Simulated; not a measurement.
YSi2: several calculations on one system

**1. Relaxation**

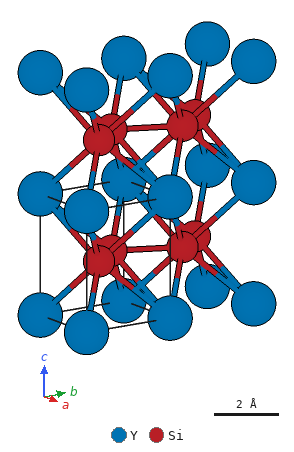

This is the input geometry for a relaxation of solid YSi2 (set up in P6/mmm). The picture is a ball-and-stick view of the cell of the calculation, repeated 1 × 2 × 2 with one cell outlined, seen slightly off an axis.

Case: biaxial strain in the a-b plane of +2.0 %; c and atoms relaxed.

The calculation used DFT PBEsol, scalar-relativistic, plane waves, PAW.

Input file:
```yaml
crystal:
  lattice:
    - [4.1437453868, 0.0, 0.0]
    - [-2.0718726934, 3.5885887718, 0.0]
    - [0.0, 0.0, 3.8555514651]
  atoms:
    - { symbol: "Y", position: [0.0, 0.0, 0.0] }
    - { symbol: Si, position: [0.3333333333, 0.6666666667, 0.5] }
    - { symbol: Si, position: [0.6666666667, 0.3333333333, 0.5] }
basis:
  ecutwfc: 420
kpoints:
  mp_grid: { grid: [12, 12, 14] }
hamiltonian:
  xc: pbesol
scf:
  occupations: { method: gaussian, width: 0.1 }
output:
  forces: true
  stress: true
  eigenvalues: true
relax:
  adjacent_minimum: "off"
  f_tol: 0.008
  max_steps: 40
  cell: { stress_tol: 0.015, fix: [a, b, gamma] }
```

Launched with:
```bash
dft run input.yaml --threads 1 --pin off --max-ram 2560MiB --backend cpu --events-out ev --progress --plain --runs-dir out
```

Where does the relaxation end?

Answer. The atoms keep their places relative to the cell (all moves are under 0.005 Å). The volume changes by −0.6 %, with a = b unchanged at 4.144 Å, c 3.856 → 3.831 Å (−0.6 %). Among the contacts that change: Y1–Si2 3.072 → 3.065 Å. The space group stays P6/mmm (No. 191). The energy falls by 0.3 meV per atom in 2 accepted moves (3 points after the start). All forces vanish by symmetry, so only the cell relaxes. The pressure goes from −2.67 to −2.21 GPa. The SCF was repeated once at an unchanged geometry on a basis and grid sized afresh for the cell, which shifted the energy by less than 0.05 meV per atom at most. The run took 23 s on 1 thread of Arm Neoverse V2, on a shared host, peak memory 0.41 GiB.

History of the run:

| step | E − E(0), meV/atom | pressure, GPa | volume, Å³/atom | note |
| --- | --- | --- | --- | --- |
| 0 | 0.00 | -2.67 | 19.111 |  |
| 1 | -0.24 | -1.99 | 18.936 |  |
| 2 | -0.29 | -2.21 | 18.991 |  |
| 3 | -0.27 | -2.21 | 18.991 | same geometry, new basis |

**2. Relaxation**

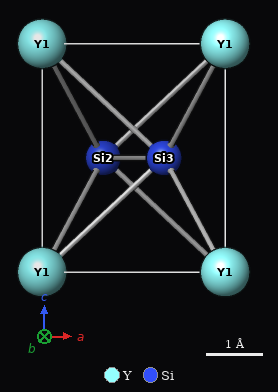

Solid YSi$_{2}$ (set up in P6/mmm) (coarse preliminary run), before the relaxation. Style: ball-and-stick. Shown: the cell of the calculation, along the b axis.

These are results of an electronic-structure code, DFT PBEsol, scalar-relativistic, plane waves, PAW, not measurements.

The input:
```yaml
crystal:
  lattice:
    - [3.8300011707, 0.0, 0.0]
    - [-1.9150005853, 3.3168783103, 0.0]
    - [0.0, 0.0, 4.14]
  atoms:
    - { symbol: "Y", position: [0.0, 0.0, 0.0] }
    - { symbol: Si, position: [0.3333333333, 0.6666666667, 0.5] }
    - { symbol: Si, position: [0.6666666667, 0.3333333333, 0.5] }
basis:
  ecutwfc: 420
kpoints:
  mp_grid: { grid: [6, 6, 6] }
hamiltonian:
  xc: pbesol
scf:
  occupations: { method: gaussian, width: 0.1 }
output:
  forces: true
  stress: true
  eigenvalues: true
relax:
  adjacent_minimum: "off"
  f_tol: 0.05
  max_steps: 80
  cell: { stress_tol: 0.5 }
```

Command:
```bash
dft run input.yaml --threads 1 --pin off --max-ram 2560MiB --backend cpu --events-out ev --progress --plain --runs-dir out
```

**Where does the relaxation end?**

The atoms keep their places relative to the cell (all moves are under 0.005 Å). The volume changes by +5.5 %, with a = b 3.830 → 4.050 Å (+5.8 %), c 4.140 → 3.906 Å (−5.7 %). Near-neighbour distances that change, for instance: Si2–Si3 2.211 → 2.339 Å, Y1–Si2 3.029 → 3.047 Å. The space group stays P6/mmm (No. 191). After 3 accepted moves (4 points after the start) the energy has fallen by 85.5 meV per atom. All forces vanish by symmetry, so only the cell relaxes. Pressure: 9.41 GPa at the start and 0.23 GPa at the end. The SCF was repeated once at an unchanged geometry on a basis and grid sized afresh for the cell, which shifted the energy by 0.5 meV per atom at most. The run took 6.5 s on 1 thread of Arm Neoverse V2 (shared host), peak memory 0.32 GiB.

History of the run:

```
step  E − E(0), meV/atom  pressure, GPa  volume, Å³/atom                      note
   0                0.00           9.41           17.531                          
   1              -72.72           3.18           18.146                          
   2              -84.12           0.58           18.473                          
   3              -85.06           0.20           18.497                          
   4              -85.54           0.23           18.497  same geometry, new basis
```

The end point in the same view:

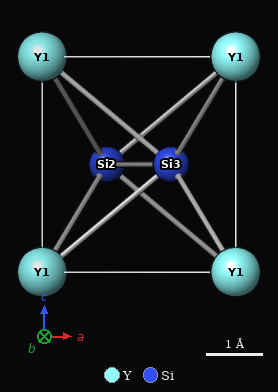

**3. Series**

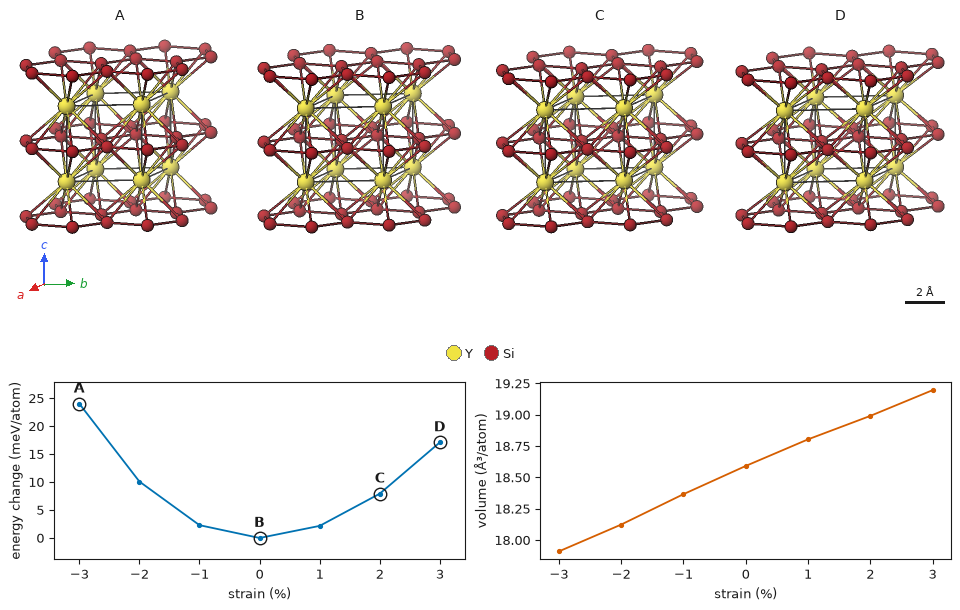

Members of a series of calculations on solid YSi₂ (set up in P6/mmm), marked on the first curve. The picture is a ball-and-stick view of the cell of the calculation, seen slightly off an axis.

Level of theory: DFT PBEsol, scalar-relativistic, plane waves, PAW. (plane-wave cutoff 420 eV; k-point mesh 12 × 12 × 14; occupations gaussian; smearing width 0.1 eV; no spin polarisation)

Which kind of strain is it, and how does the structure respond?

Biaxial strain in the a–b plane, c and atoms relaxed. A (strain −3.0 %): energy change 24.0 meV/atom, volume 17.91 Å³ per atom. B (strain 0.0 %): energy change 0.0 meV/atom, volume 18.59 Å³ per atom. C (strain 2.0 %): energy change 7.9 meV/atom, volume 18.99 Å³ per atom. D (strain 3.0 %): energy change 17.1 meV/atom, volume 19.20 Å³ per atom. The rest compares A with D. The drawn cell changes as follows: a = b 3.941 → 4.184 Å (+6.2 %), c 3.995 → 3.798 Å (−4.9 %); the volume changes by +7.2 %. Near-neighbour distances before and after: Si–Si 2.275 → 2.416 Å, Si–Y 3.028 → 3.073 Å.
